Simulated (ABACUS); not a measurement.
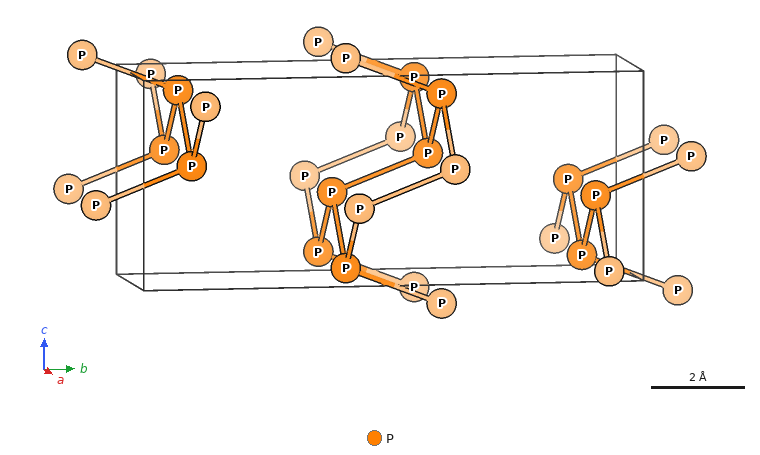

Fig. 1: The input geometry (ball-and-stick view of the cell 2 times as large as that of the calculation, set on its symmetry axes, seen slightly off an axis; neighbours outside the cell are drawn fainter).

Band-structure run of P

- system: P (4 atoms in the cell)
- method: Kohn-Sham DFT of a periodic cell, r2SCAN, SG15 ONCV 1.2 PBE, no spin polarisation (ABACUS 3.10.1)

The structure derives from a Materials Project entry. It belongs to a series of runs on one base structure; here: bands on the converged density.

**The program's output**
```
ABACUS v3.10.1

               Atomic-orbital Based Ab-initio Computation at UStc

 ------------------------------------------------------------------------------------

 READING GENERAL INFORMATION
                           global_out_dir = OUT.P/
                           global_in_card = INPUT
                               pseudo_dir = ./
                              orbital_dir =
                                    DSIZE = 4
                                    GSIZE = 1

 READING UNITCELL INFORMATION
                                    ntype = 1
                  lattice constant (Bohr) = 1.88973
              lattice constant (Angstrom) = 1

 READING ATOM TYPE 1
                               atom label = P
                      L=0, number of zeta = 1
                      L=1, number of zeta = 1
                      L=2, number of zeta = 1
             number of atom for this type = 4

                        TOTAL ATOM NUMBER = 4
DIRECT COORDINATES
    atom                   x                   y                   z     mag                  vx                  vy                  vz
taud_P1            0.9041431300        0.0958568700        0.5888151700  0.0000        0.0000000000        0.0000000000        0.0000000000
taud_P2            0.0958568700        0.9041431300        0.4111848300  0.0000        0.0000000000        0.0000000000        0.0000000000
taud_P3            0.5958568700        0.4041431300        0.0888151700  0.0000        0.0000000000        0.0000000000        0.0000000000
taud_P4            0.4041431300        0.5958568700        0.9111848300  0.0000        0.0000000000        0.0000000000        0.0000000000

                          Volume (Bohr^3) = 552.221
                             Volume (A^3) = 81.8306

 Lattice vectors: (Cartesian coordinate: in unit of a_0)
             +1.64774            -5.46504                  +0
             +1.64774            +5.46504                  +0
                   +0                  +0            +4.54364
 Reciprocal vectors: (Cartesian coordinate: in unit of 2 pi/a_0)
            +0.303445          -0.0914907                  +0
            +0.303445          +0.0914907                  -0
                   -0                  -0           +0.220088
 The esolver type has been set to : ksdft_pw

                PAO radial cut off (Bohr) = 10

 Read in pseudopotential file is P_ONCV_PBE-1.2.upf
                     pseudopotential type = NC
          exchange-correlation functional = PBE
                 nonlocal core correction = 0
                        valence electrons = 5
                                     lmax = 1
                           number of zeta = 0
                     number of projectors = 4
                           L of projector = 0
                           L of projector = 0
                           L of projector = 1
                           L of projector = 1
 XC functional updated to : MGGA_X_R2SCAN+MGGA_C_R2SCAN
          exchange-correlation functional = MGGA_X_R2SCAN+MGGA_C_R2SCAN
     initial pseudo atomic orbital number = 0

 SETUP THE ELECTRONS NUMBER
             electron number of element P = 5
       total electron number of element P = 20
            AUTOSET number of electrons:  = 20
                           occupied bands = 10
                                   NBANDS = 20
                                   NLOCAL = 36

 SETUP THE PLANE WAVE BASIS
 energy cutoff for charge/potential (unit:Ry) = 276
            fft grid for charge/potential = [ 60, 60, 45 ]
                        fft grid division = [ 1, 1, 1 ]
        big fft grid for charge/potential = [ 60, 60, 45 ]
                                     nbxx = 162000
                                     nrxx = 162000

 SETUP PLANE WAVES FOR CHARGE/POTENTIAL
                    number of plane waves = 42807
                         number of sticks = 1415

 PARALLEL PW FOR CHARGE/POTENTIAL
     PROC   COLUMNS(POT)             PW
        1           1415          42807
 --------------- sum -------------------
        1           1415          42807
                            number of |g| = 5860
                                  max |g| = 24.9639
                                  min |g| = 0

----------- Double Check Mixing Parameters Begin ------------
mixing_type: broyden
mixing_beta: 0.7
mixing_gg0: 1
mixing_gg0_min: 0.1
mixing_ndim: 8
----------- Double Check Mixing Parameters End ------------

 SETUP K-POINTS
                                    nspin = 1
                                   nkstot = 122
K-POINTS DIRECT COORDINATES
 KPOINTS    DIRECT_X    DIRECT_Y    DIRECT_Z  WEIGHT
       1  0.00000000  0.00000000  0.00000000  1.0000
       2  0.02727265  0.02727265  0.00000000  1.0000
       3  0.05454530  0.05454530  0.00000000  1.0000
       4  0.08181795  0.08181795  0.00000000  1.0000
       5  0.10909060  0.10909060  0.00000000  1.0000
       6  0.13636325  0.13636325  0.00000000  1.0000
       7  0.16363591  0.16363591  0.00000000  1.0000
       8  0.19090856  0.19090856  0.00000000  1.0000
       9  0.21818121  0.21818121  0.00000000  1.0000
      10  0.24545386  0.24545386  0.00000000  1.0000
      11  0.27272651  0.27272651  0.00000000  1.0000
      12  0.24545386  0.29545386  0.00000000  1.0000
      13  0.21818121  0.31818121  0.00000000  1.0000
      14  0.19090856  0.34090856  0.00000000  1.0000
      15  0.16363591  0.36363591  0.00000000  1.0000
      16  0.13636325  0.38636326  0.00000000  1.0000
      17  0.10909060  0.40909060  0.00000000  1.0000
      18  0.08181795  0.43181795  0.00000000  1.0000
      19  0.05454530  0.45454530  0.00000000  1.0000
      20  0.02727265  0.47727265  0.00000000  1.0000
      21  0.00000000  0.50000000  0.00000000  1.0000
      22  0.00000000  0.50000000  0.05000000  1.0000
      23  0.00000000  0.50000000  0.10000000  1.0000
      24  0.00000000  0.50000000  0.15000000  1.0000
      25  0.00000000  0.50000000  0.20000000  1.0000
      26  0.00000000  0.50000000  0.25000000  1.0000
      27  0.00000000  0.50000000  0.30000000  1.0000
      28  0.00000000  0.50000000  0.35000000  1.0000
      29  0.00000000  0.50000000  0.40000000  1.0000
      30  0.00000000  0.50000000  0.45000000  1.0000
[... 92 further k points ...]

           k-point number in this process = 31
       minimum distributed K point number = 30

[... K-POINTS CARTESIAN COORDINATES: 31 rows ...]

[... K-POINTS DIRECT COORDINATES: 31 rows ...]

 SETUP PLANE WAVES FOR WAVE FUNCTIONS
     energy cutoff for wavefunc (unit:Ry) = 69
              fft grid for wave functions = [ 60, 60, 45 ]
                    number of plane waves = 6693
                         number of sticks = 409

 PARALLEL PW FOR WAVE FUNCTIONS
     PROC   COLUMNS(POT)             PW
        1            409           6693
 --------------- sum -------------------
        1            409           6693

 SETUP NONLOCAL PSEUDOPOTENTIALS IN PLANE WAVE BASIS
 P non-local projectors:
 projector 1 L=0
 projector 2 L=0
 projector 3 L=1
 projector 4 L=1
      TOTAL NUMBER OF NONLOCAL PROJECTORS = 32

 Init Non-Local PseudoPotential table :
 Init Non-Local-Pseudopotential done.

                                     npwx = 5372

 -------------------------------------------
 NONSELF-CONSISTENT
 -------------------------------------------
                                 init_chg = file
 try to read charge from file
 Read in the charge density: OUT.P//P-CHARGE-DENSITY.restart
 try to read kinetic energy density from file
 Read in the kinetic energy density: OUT.P//P-TAU-DENSITY.restart

 PW ALGORITHM --------------- ION=   1  ELEC=   1--------------------------------

 k(1/122) Iter steps (avg)=28 threshold=1e-07
 k(2/122) Iter steps (avg)=29 threshold=1e-07
 k(3/122) Iter steps (avg)=26 threshold=1e-07

 k(4/122) Iter steps (avg)=26 threshold=1e-07
 k(5/122) Iter steps (avg)=27 threshold=1e-07
 k(6/122) Iter steps (avg)=27 threshold=1e-07
 k(7/122) Iter steps (avg)=24 threshold=1e-07
 k(8/122) Iter steps (avg)=24 threshold=1e-07
 k(9/122) Iter steps (avg)=19 threshold=1e-07
 k(10/122) Iter steps (avg)=19 threshold=1e-07
 k(11/122) Iter steps (avg)=19 threshold=1e-07
 k(12/122) Iter steps (avg)=20 threshold=1e-07
 k(13/122) Iter steps (avg)=20 threshold=1e-07
 k(14/122) Iter steps (avg)=19 threshold=1e-07

 k(15/122) Iter steps (avg)=19 threshold=1e-07
 k(16/122) Iter steps (avg)=20 threshold=1e-07
 k(17/122) Iter steps (avg)=23 threshold=1e-07
 k(18/122) Iter steps (avg)=20 threshold=1e-07

 k(19/122) Iter steps (avg)=18 threshold=1e-07
 k(20/122) Iter steps (avg)=18 threshold=1e-07

 k(21/122) Iter steps (avg)=18 threshold=1e-07
 k(22/122) Iter steps (avg)=18 threshold=1e-07
 k(23/122) Iter steps (avg)=19 threshold=1e-07
 k(24/122) Iter steps (avg)=23 threshold=1e-07
 k(25/122) Iter steps (avg)=25 threshold=1e-07
 k(26/122) Iter steps (avg)=19 threshold=1e-07
 k(27/122) Iter steps (avg)=17 threshold=1e-07
 k(28/122) Iter steps (avg)=17 threshold=1e-07
 k(29/122) Iter steps (avg)=16 threshold=1e-07
 k(30/122) Iter steps (avg)=16 threshold=1e-07
 k(31/122) Iter steps (avg)=16 threshold=1e-07
[... levels at 31 k points of this process ...]

 Density error is 0.00000000000
                          Error Threshold = 1.00000000000e-07
----------------------------------------------------------
     Energy           Rydberg                 eV
----------------------------------------------------------
 E_KohnSham     -52.7042243976       -717.0777604773
 E_KS(sigma->0) -52.7041482161       -717.0767239749
 E_Harris       -52.7042243976       -717.0777604773
 E_band         -0.5896415414        -8.0224847402
 E_one_elec     2.9316913764         39.8877074968
 E_Hartree      7.3202144184         99.5966266726
 E_xc           -13.4775800577       -183.3718840359
 E_Ewald        -49.4783977717       -673.1881376059
 E_entropy(-TS) -0.0001523630        -0.0020730049
 E_descf        0.0000000000         0.0000000000
 E_exx          0.0000000000         0.0000000000
 E_Fermi        0.5061656418         6.8867368601
----------------------------------------------------------

 charge density convergence is achieved
 final etot is -717.07776048 eV
 EFERMI = 6.8867368601 eV

 STATE ENERGY(eV) AND OCCUPATIONS    NSPIN == 1
 1/31 kpoint (Cartesian) = 0.0000 0.0000 0.0000 (5353 pws)
       1       -9.94394      0.0163934
       2       -7.06904      0.0163934
       3       -3.60534      0.0163934
       4      -0.345969      0.0163934
       5        1.52718      0.0163934
       6        1.66192      0.0163934
       7        2.43336      0.0163934
       8        3.86523      0.0163934
       9        4.01937      0.0163934
      10        5.49603      0.0163934
      11        7.43293    2.95477e-07
      12        7.98139    5.08860e-12
      13        8.84219    1.69767e-19
      14        9.72978    3.31381e-27
      15        12.4516    7.56703e-51
      16        13.4197    2.95115e-59
      17        14.2244    3.02172e-66
      18        14.6419    7.14377e-70
      19        14.9163    2.95359e-72
      20        15.4934    2.87358e-77

 2/31 kpoint (Cartesian) = 0.016552 0.0000 0.0000 (5345 pws)
       1       -9.90636      0.0163934
       2       -7.02990      0.0163934
       3       -3.62066      0.0163934
       4      -0.315468      0.0163934
       5        1.47225      0.0163934
       6        1.69298      0.0163934
       7        2.20714      0.0163934
       8        3.80509      0.0163934
       9        3.87941      0.0163934
      10        5.51680      0.0163934
      11        7.46921    1.43019e-07
      12        8.29916    8.84045e-15
      13        9.17253    2.29356e-22
      14        9.53200    1.73078e-25
      15        12.2081    9.86858e-49
      16        12.9496    3.57799e-55
      17        14.3020    6.40430e-67
      18        14.3667    1.75498e-67
      19        14.7559    7.31101e-71
      20        15.5206    1.66589e-77

 3/31 kpoint (Cartesian) = 0.033103 0.0000 0.0000 (5353 pws)
       1       -9.79384      0.0163934
       2       -6.91258      0.0163934
       3       -3.67684      0.0163934
       4      -0.225055      0.0163934
       5        1.25257      0.0163934
       6        1.68101      0.0163934
       7        1.78518      0.0163934
       8        3.38179      0.0163934
       9        3.91646      0.0163934
      10        5.54307      0.0163934
      11        7.57768    1.63377e-08
      12        9.04596    2.88355e-21
      13        9.13809    4.56731e-22
      14        9.96227    3.16906e-29
      15        11.6223    1.20692e-43
      16        12.0710    1.52908e-47
      17        13.3365    1.55896e-58
      18        14.6669    4.33915e-70
      19        14.9946    6.17656e-73
      20        15.3543    4.63364e-76

 4/31 kpoint (Cartesian) = 0.049655 0.0000 0.0000 (5357 pws)
       1       -9.60699      0.0163934
       2       -6.71739      0.0163934
       3       -3.80370      0.0163934
       4     -0.0783216      0.0163934
       5       0.762425      0.0163934
       6        1.10120      0.0163934
       7        1.93530      0.0163934
       8        3.09193      0.0163934
       9        3.95841      0.0163934
      10        5.53736      0.0163934
      11        7.75724    4.50404e-10
      12        8.46194    3.40882e-16
      13        10.2829    5.20404e-32
      14        10.5776    1.43402e-34
      15        10.8911    2.71047e-37
      16        11.4840    1.92045e-42
      17        12.4273    1.23026e-50
      18        14.9449    1.66966e-72
      19        15.1326    3.90917e-74
      20        15.2544    3.42227e-75

 5/31 kpoint (Cartesian) = 0.066206 0.0000 0.0000 (5355 pws)
       1       -9.34694      0.0163934
       2       -6.44485      0.0163934
       3       -4.04221      0.0163934
       4      0.0302095      0.0163934
       5       0.117440      0.0163934
       6       0.633899      0.0163934
       7        2.13707      0.0163934
       8        3.03001      0.0163934
       9        3.97236      0.0163934
      10        5.48145      0.0163934
      11        7.93225    1.35969e-11
      12        8.00526    3.15745e-12
      13        9.92468    6.72083e-29
      14        10.1253    1.21606e-30
      15        11.2105    4.56419e-40
      16        12.0271    3.67942e-47
      17        12.0327    3.29353e-47
      18        15.0408    2.45058e-73
      19        15.1218    4.85149e-74
      20        15.1428    3.18569e-74

 6/31 kpoint (Cartesian) = 0.082758 0.0000 0.0000 (5352 pws)
       1       -9.01540      0.0163934
       2       -6.09577      0.0163934
       3       -4.41961      0.0163934
       4      -0.811249      0.0163934
       5       0.348458      0.0163934
       6       0.363427      0.0163934
       7        2.37954      0.0163934
       8        3.10660      0.0163934
       9        3.91710      0.0163934
      10        5.35844      0.0163934
      11        7.57109    1.86421e-08
      12        8.31307    6.69422e-15
      13        9.09367    1.11048e-21
      14        9.39426    2.72006e-24
      15        10.7134    9.48304e-36
      16        12.2405    5.15901e-49
      17        13.2491    8.94564e-58
      18        14.4096    7.44861e-68
      19        15.2369    4.85184e-75
      20        15.7289    2.58460e-79

[... levels at 25 further k points ...]

 --------------------------------------------
 !FINAL_ETOT_IS -717.0777604773356 eV
 --------------------------------------------

 Output bands in file: OUT.P/BANDS_1.dat
```

**Standard output**
```
ABACUS v3.10.1

               Atomic-orbital Based Ab-initio Computation at UStc

 dft_functional readin is: MGGA_X_R2SCAN+MGGA_C_R2SCAN
 dft_functional in pseudopot file is: PBE
 Please make sure this is what you need
 UNIFORM GRID DIM        : 60 * 60 * 45
 UNIFORM GRID DIM(BIG)   : 60 * 60 * 45
func,idMGGA_X_R2SCAN 497
func,idMGGA_C_R2SCAN 498
 ---------------------------------------------------------
 ---------------------------------------------------------
 SPIN    KPOINTS         PROCESSORS  THREADS
 1       122             4           4
 ---------------------------------------------------------
 Use plane wave basis
 ---------------------------------------------------------
 ELEMENT NATOM       XC
 P       4
 ---------------------------------------------------------
 Initial plane wave basis and FFT box
 ---------------------------------------------------------
 -------------------------------------------
 NONSELF-CONSISTENT :
 -------------------------------------------
 START CHARGE      : file
 ITER       ETOT/eV          EDIFF/eV         DRHO         DKIN     TIME/s
 DA1     -7.17077760e+02   0.00000000e+00   0.0000e+00   0.0000e+00  47.60
```

This output came from the following input.

**Input file**
```
INPUT_PARAMETERS
suffix              P
calculation         nscf
basis_type          pw
pseudo_dir          ./
symmetry            -1
dft_functional      MGGA_X_R2SCAN+MGGA_C_R2SCAN
ecutwfc             69.0
pseudo_rcut         10
nspin               1
nbands              20
ks_solver           dav
smearing_method     fd
smearing_sigma      0.00367493
scf_thr             1e-08
scf_nmax            100
mixing_type         broyden
mixing_beta         0.7
mixing_tau          1
init_chg            file
pw_diag_thr         1e-07
out_band            1
kpar                4
```

**File STRU**
```
ATOMIC_SPECIES
P 30.9738 P_ONCV_PBE-1.2.upf

LATTICE_CONSTANT
1.8897261246

LATTICE_VECTORS
1.6477431241 -5.4650377251 0.0000000000
1.6477431241 5.4650377251 0.0000000000
0.0000000000 0.0000000000 4.5436355900

ATOMIC_POSITIONS
Direct

P
0.0
4
0.9041431300 0.0958568700 0.5888151700 1 1 1
0.0958568700 0.9041431300 0.4111848300 1 1 1
0.5958568700 0.4041431300 0.0888151700 1 1 1
0.4041431300 0.5958568700 0.9111848300 1 1 1
```

**File KPT**
```
K_POINTS
14
Line
0.00000000 0.00000000 0.00000000 10 // G
0.27272651 0.27272651 0.00000000 10 // X
0.00000000 0.50000000 0.00000000 10 // S
0.00000000 0.50000000 0.50000000 10 // R
0.27272651 0.27272651 0.50000000 10 // A
0.00000000 0.00000000 0.50000000 10 // Z
0.00000000 0.00000000 0.00000000 10 // G
-0.50000000 0.50000000 0.00000000 10 // Y
-0.27272651 0.72727349 0.00000000 10 // X1
-0.27272651 0.72727349 0.50000000 10 // A1
-0.50000000 0.50000000 0.50000000 10 // T
-0.50000000 0.50000000 0.00000000 1 // Y
0.00000000 0.00000000 0.50000000 10 // Z
-0.50000000 0.50000000 0.50000000 1 // T
```

Launch command:
```bash
OMP_NUM_THREADS=1 mpirun -np 4 abacus > log
```

**Key numbers**

- outcome: converged
- space group (tolerance 0.01 Å): Cmce (64)
- electrons treated: 20
- Fermi energy of the self-consistent step: 6.922 eV
- gap on the band path: 0.21 eV
- hardware: 4 threads of AMD EPYC (Zen 5), 16 GiB of memory available, shared host
- wall time: 48 s (CPU time 3.2 min)
- peak memory: 0.68 GiB
